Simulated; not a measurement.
```cif
data_structure
_symmetry_space_group_name_H-M 'P 1'
_symmetry_Int_Tables_number 1
_cell_length_a 3.5282
_cell_length_b 3.5282
_cell_length_c 3.5282
_cell_angle_alpha 90.000
_cell_angle_beta 90.000
_cell_angle_gamma 90.000
_cell_volume 43.92
loop_
_atom_site_label
_atom_site_type_symbol
_atom_site_fract_x
_atom_site_fract_y
_atom_site_fract_z
_atom_site_occupancy
Ti1 Ti 0.00000 0.00000 0.00000 1
Co1 Co 0.00000 0.50000 0.50000 1
Co2 Co 0.50000 0.00000 0.50000 1
Co3 Co 0.50000 0.50000 0.00000 1
```

Space group Pm-3m; spin-polarised.

Theory: DFT PBEsol, scalar-relativistic, plane waves, PAW.

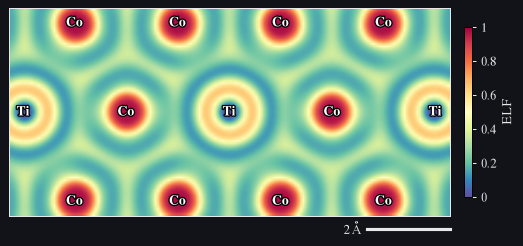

TiCo3. ELF on the (111) plane of the conventional cell.

In a PAW calculation such maps are meaningful between the atoms, not at the nuclei.

Q: What do the fields say about this system?

A: Atoms in the plane: Ti and Co. Ti–Co (2.49 Å): the ELF is about 0.20 at the midpoint; no shared electron pair shows on this line. Co–Co (2.49 Å): the ELF is about 0.30 at the midpoint. The features right at Ti and Co lie inside the PAW spheres, where the map follows smoothed inner orbitals and isn't to be read closely.

Q: Does the calculation make it a metal, or give it a gap?

A: It has no gap at the Fermi level at this level of theory.

The PBEsol single point behind this (4 atoms in its input) took 15 s of wall time on 2 threads of AMD EPYC 7R43 (Zen 3), with a peak memory of 0.56 GiB. The command was `dft run input.yaml --threads 2 --pin off --max-ram 5120MiB --backend cpu --events-out ev --progress --plain --runs-dir out`. The host was shared with other jobs. The program was a development build.
